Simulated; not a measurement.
C: optical-spectrum calculation

The run: optical-spectrum calculation of C (P6₃/mmc, 4 atoms in the cell). Method and program: DFT PBE, scalar-relativistic, plane waves, PAW, no spin polarisation.

The structure derives from an entry of the Crystallography Open Database. It belongs to a series of runs on one base structure; here: independent-particle dielectric function. Figures and captions count atoms from 1; the log counts them from 0 in places.

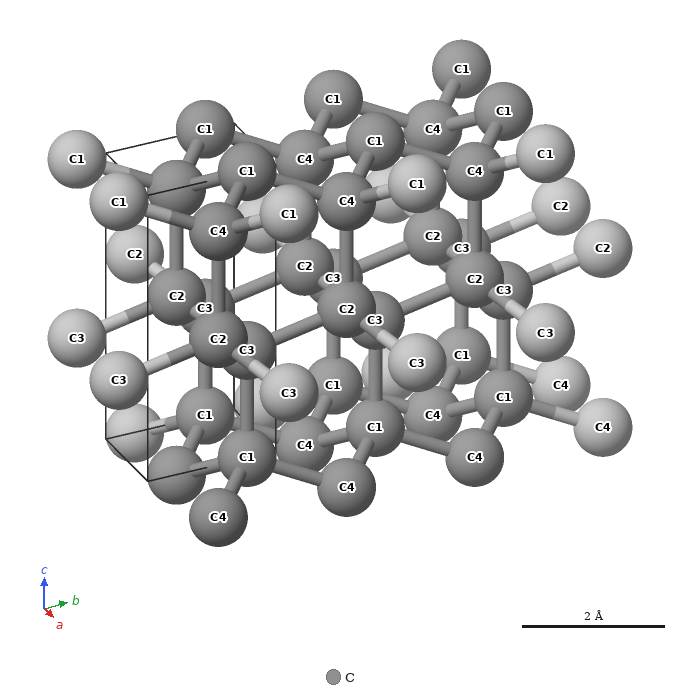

Fig. 1: The structure as given in the input (ball-and-stick view of the cell of the calculation, repeated 2 × 3 × 1, seen slightly off an axis; neighbours outside the cell are drawn fainter; atoms are numbered from 1 in the order of the input).

**Summary**

- outcome: converged
- space group (tolerance 0.01 Å): P6₃/mmc (194)
- electrons treated: 16
- free energy: −1003.1334 eV
- Fermi energy: 15.159 eV
- gap on the k-point mesh: 3.35 eV
- hardware: 1 thread of AMD EPYC (Zen 5), 64 GiB of memory available, shared host
- wall time: 16 s
- peak memory: 0.94 GiB

**The input**
```yaml
crystal:
  lattice:
    - [2.5115635517, 0.0, 0.0]
    - [-1.2557817758, 2.175077839, 0.0]
    - [0.0, 0.0, 4.1803567994]
  atoms:
    - { symbol: C, position: [0.3333333333, 0.6666666667, 0.0627318025] }
    - { symbol: C, position: [0.6666666667, 0.3333333333, 0.5627318025] }
    - { symbol: C, position: [0.3333333333, 0.6666666667, 0.4372681975] }
    - { symbol: C, position: [0.6666666667, 0.3333333333, 0.9372681975] }
basis:
  ecutwfc: 420
kpoints:
  mp_grid: { grid: [12, 12, 6] }
hamiltonian:
  xc: pbe
scf:
  occupations: { method: gaussian, width: 0.01 }
  n_extra_bands: 16
output:
  eigenvalues: true
  optics: { e_range: [0, 14], sigma: 0.1, nscf_kmesh: { grid: [18, 18, 10] } }
checkpoint:
  read: start.run
  write: ck
  compress: false
  write_wavefunctions: false
  write_every: 100000
```

Run as:
```bash
dft run input.yaml --threads 1 --pin off --max-ram 3072MiB --backend cpu --events-out ev --progress --plain --runs-dir out
```

**Output**
```
Warning: checkpoint.read: basis.xc_grid differs: saved 2, current 1 (points along each axis for each point of the dense box; where the key is left out runs that use forces, runs that use the stress, dielectric runs by a finite field, finite-displacement phonons, runs of phonons.displacement_patterns under a GGA or a meta-GGA, phonons by method: dfpt, dielectric runs by the response, runs on support functions, runs on PAW files under a meta-GGA or a hybrid on one, runs at kind: all_electron or under a hybrid on a GGA, runs under a text's formulas of a gradient, and runs on PAW files that evaluate rPW86 or Becke's exchange or LYP's correlation can take a finer level, which can go by the root key accuracy; a number is taken as typed: the saved number, typed, holds this deck to the state's level, where the deck is accepted there); the SCF iterates at this deck's level from the saved density; a trajectory continued from that state goes on on another energy surface; basis.xc_grid: 2, typed and accepted, keeps it on the saved one
scf.n_extra_bands = 16 over 8 filled bands (N_el = 16.0): the run solves 24 bands
Engine: dft, x86_64-unknown-linux-gnu
Pseudopotentials: kind: paw
Pseudopotential: C, paw, valence charge 4, recommended cutoff 420 eV (normal), C.paw
Functional definition: PBE
  parameter kappa = 0.804
  parameter beta = 0.06672455060314922
  exchange = pbe_x(kappa = kappa, mu = beta*pi^2/3)
  correlation = pbe_c(beta = beta)
Crystal: 4 atoms, lattice volume = 22.837 Å³
Basis set: ecut = 420 eV, 427 PW (Γ)
Bands: 24, of which v1, the nominal top of the filled ones, is band 8 counted from 1 (7 counted from 0)
Symmetry: 24 space group operations
Space group: P63/mmc (ITA 194), of the structure as read, at distance tolerance 2.8e-5 Å
k-points: 76 of 864
Non-local potential: C, projectors of the file, l = 0: 2, l = 1: 2, l = 2: 1
PAW form: soft (Blöchl's): semilocal exchange-correlation on the pseudo side does not see the compensation charge
PAW one-centre angular grid: C, 110 points (default); XC on 64 Gauss nodes
Initial density: read from a saved state, or passed on in memory by an earlier SCF of this step, an earlier step, the calling program or the single point that the run made first
Initial wavefunctions: pseudopotential atomic-orbital guess
Functional: x = pbe(κ = 0.804, μ = 0.2195149727645171), c = pbe(β = 0.06672455060314922)
iter 1 solved again at ethr=1.92e-8 eV; its pass at ethr=3.10e-3 eV (dr2=3.07e-6 eV) is discarded
SCF iter   1: F=—  HF=-1003.133391 eV  |F-HF|=—  |Δ(HF+E_count)|=         —  Δρ=1.29e-6  dr2=1.03e-10  ethr=1.92e-8  ⟨swp⟩=3.8  Hψ=13551  notcnv=0
eigensolver tolerance schedule: the retry pair's looser diagonalisation over-reported the residual by 29784.90 of it (diagonalisation noise at 0.23 of the residual, at the tolerance the schedule requests for it); recorded, not acted on — ethr = c·dr2/N_el stays at c = 1.0e-1
preconditioner: auto → none  [insulator: Δε(μ)=3.354 eV  Ē_g=26.680 eV  σ=0.010 eV  W_gap=1.00  n_scr=2 (ndim 8)  ℏωp=31.1 eV  f_vac=0.000  D(μ)=0.00/eV (n_scr^D=0)  ε∞_Penn≈2.4]
SCF iter   2: F=—  HF=-1003.133391 eV  |F-HF|=—  |Δ(HF+E_count)|=   4.31e-7  Δρ=6.78e-7  dr2=2.39e-11  ethr=1.00e-12  ⟨swp⟩=2.3  Hψ=2455  notcnv=0
iter 3 did not close the SCF: its close was put off for the readings that it lacked (scf_convergence_deferred on its scf_iter line)
SCF iter   3: F=-1003.133391 eV  HF=-1003.133391 eV  |F-HF|=1.25e-12  |Δ(HF+E_count)|=  1.74e-10  Δρ=8.45e-8  dr2=5.13e-13  ethr=1.00e-12  ⟨swp⟩=2.4  Hψ=2312  notcnv=0
iter 4 did not close the SCF: its close was put off for the readings that it lacked (scf_convergence_deferred on its scf_iter line)
SCF iter   4: F=-1003.133391 eV  HF=-1003.133391 eV  |F-HF|=0.00e0  |Δ(HF+E_count)|=  2.16e-12  Δρ=2.42e-8  dr2=3.89e-14  ethr=1.00e-12  ⟨swp⟩=1.0  Hψ=1824  notcnv=0
iter 5 did not close the SCF: its close was put off for the readings that it lacked (scf_convergence_deferred on its scf_iter line)
SCF iter   5: F=-1003.133391 eV  HF=-1003.133391 eV  |F-HF|=0.00e0  |Δ(HF+E_count)|=  3.41e-13  Δρ=2.96e-10  dr2=6.56e-18  ethr=1.00e-12  ⟨swp⟩=1.0  Hψ=1824  notcnv=0
iter 6 did not close the SCF: its close was put off for the readings that it lacked (scf_convergence_deferred on its scf_iter line)
SCF iter   6: F=-1003.133391 eV  HF=-1003.133391 eV  |F-HF|=5.68e-13  |Δ(HF+E_count)|=  4.55e-13  Δρ=9.86e-11  dr2=5.77e-19  ethr=1.00e-12  ⟨swp⟩=1.0  Hψ=1824  notcnv=0
SCF iter   7: F=-1003.133391 eV  HF=-1003.133391 eV  |F-HF|=5.68e-13  |Δ(HF+E_count)|=  4.55e-13  Δρ=3.55e-11  dr2=8.03e-20  ethr=1.00e-12  ⟨swp⟩=1.0  Hψ=3952  notcnv=0
SCF 1 converged in 7 iterations: F = -1003.133391 eV  dr2 = 8.03e-20
  greatest PAW one-centre occupation: 0.644 electrons in one spin orbital (limit 2), on the C atom at site 3 (counted from 0), in its partial waves of l = 0
```

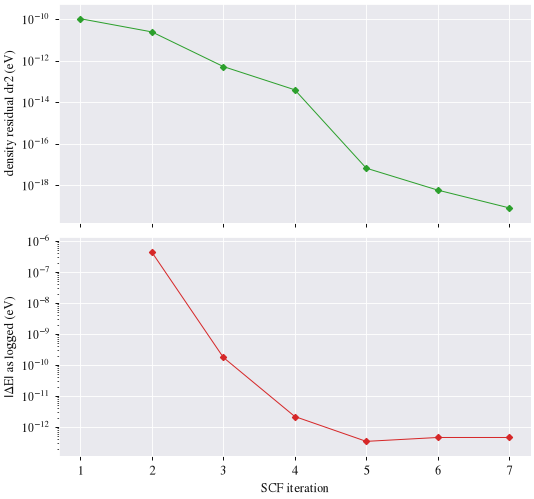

Fig. 2: Convergence of the self-consistent field: density residual dr2 and size of the energy change against the SCF iteration. The residual falls at every step.

```
NSCF: frozen V_eff on 222 k-points
Optics k sum: 0 of 222 k-points
Optics k sum: 12 of 222 k-points
Optics k sum: 23 of 222 k-points
Optics k sum: 34 of 222 k-points
Optics k sum: 45 of 222 k-points
Optics k sum: 56 of 222 k-points
Optics k sum: 67 of 222 k-points
Optics k sum: 78 of 222 k-points
Optics k sum: 89 of 222 k-points
Optics k sum: 100 of 222 k-points
Optics k sum: 111 of 222 k-points
Optics k sum: 123 of 222 k-points
Optics k sum: 134 of 222 k-points
Optics k sum: 145 of 222 k-points
Optics k sum: 156 of 222 k-points
Optics k sum: 167 of 222 k-points
Optics k sum: 178 of 222 k-points
Optics k sum: 189 of 222 k-points
Optics k sum: 200 of 222 k-points
Optics k sum: 211 of 222 k-points
Optics k sum: 222 of 222 k-points
Optics k sum: 0 of 222 k-points
Optics k sum: 12 of 222 k-points
Optics k sum: 23 of 222 k-points
Optics k sum: 34 of 222 k-points
Optics k sum: 45 of 222 k-points
Optics k sum: 56 of 222 k-points
Optics k sum: 67 of 222 k-points
Optics k sum: 78 of 222 k-points
Optics k sum: 89 of 222 k-points
Optics k sum: 100 of 222 k-points
Optics k sum: 111 of 222 k-points
Optics k sum: 123 of 222 k-points
Optics k sum: 134 of 222 k-points
Optics k sum: 145 of 222 k-points
Optics k sum: 156 of 222 k-points
Optics k sum: 167 of 222 k-points
Optics k sum: 178 of 222 k-points
Optics k sum: 189 of 222 k-points
Optics k sum: 200 of 222 k-points
Optics k sum: 211 of 222 k-points
Optics k sum: 222 of 222 k-points
SCF converged after 7 iterations
Free energy (F): -1003.133391 eV
Harris-Foulkes:  -1003.133391 eV  (|F-HF|=5.68e-13)
Internal energy: -1003.133391 eV  (E = F + TS)
E sigma→0 (E₀):  -1003.133391 eV
Fermi energy:    15.159185 eV
--- Per-component energies (eV) ---
  E_band       = 68.188967
  E_kinetic    = 368.246465
  E_local      = -247.580839  (includes V_loc(G=0)·N_el)
  E_nonlocal   = 106.561467
  E_hartree    = 54.587824
  E_xc         = -194.679338
  E_vxc        = -241.675546  (∫ρ·V_xc dr)
  E_paw        = -396.797174  (= ΣΔE_a)
  E_vpaw       = -26.538262  (= ΣTr[D̂ρ^β])
  E_aug_tail   = 0.000034  (compensation charges beyond the density's cutoff)
  E_ewald      = -693.471830
  E_smearing   = -0.000000  (= −TS)
  E_closure    = -0.000000  (closes the sum)
  Σ components = -1003.133391   (vs F -1003.133391, Δ=0.00e0)
--- Band table (eV; the first three rows and the last of 76) ---
  k-point 0: bands = ["-8.2153", "-2.6763", "-0.1324", "10.4151", "10.4151", "13.0099", "13.4821", "13.4821", "18.4528", "18.4528", "18.8177", "21.5193", "22.9732", "22.9732", "27.3458", "31.0560", "31.1464", "33.6624", "33.6624", "33.7818", "35.5795", "38.6742", "38.6742", "40.1357"]
  k-point 1: bands = ["-8.0285", "-3.7705", "1.2791", "10.5613", "10.5613", "11.8101", "13.1591", "13.1591", "18.8061", "18.8061", "19.4760", "21.4923", "22.6372", "22.6372", "27.4682", "30.6625", "31.2886", "33.5529", "34.1943", "34.1943", "36.3144", "39.2743", "39.2743", "40.4407"]
  k-point 2: bands = ["-7.4705", "-5.2884", "3.7311", "9.2981", "10.9861", "10.9861", "12.4328", "12.4328", "19.6565", "19.6565", "20.4622", "21.3791", "21.7874", "21.7874", "27.9093", "29.7358", "31.6916", "32.9795", "35.7226", "35.7226", "38.1525", "40.0626", "40.0626", "40.7956"]
  k-point 75: bands = ["-0.0745", "-0.0745", "1.0371", "1.0371", "4.0238", "4.0238", "9.2078", "9.2078", "20.8635", "20.8635", "22.5425", "22.5425", "25.9827", "25.9827", "28.7130", "28.7130", "31.1112", "31.1112", "37.0374", "37.0374", "40.3328", "40.3328", "43.9610", "43.9610"]
```

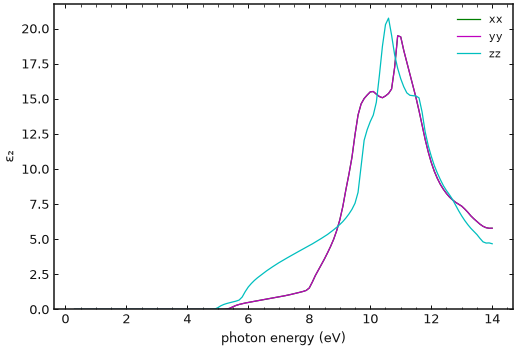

Fig. 3: Imaginary part of the dielectric function from interband transitions of independent particles. Its largest value, about 19 on average over the axes, is at 10.9 eV.

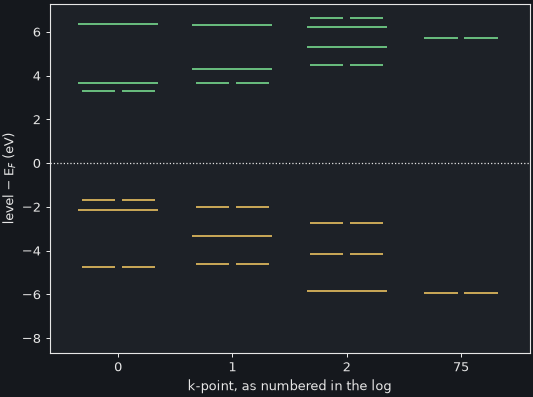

Fig. 4: Kohn–Sham levels near the Fermi level (dotted) at the few k-points that the log prints; levels within 0.02 eV of each other stand side by side. Among these points the highest filled and lowest empty levels are 4.97 eV apart; the gap on the full mesh, 3.35 eV, has an edge at a point that isn't printed.
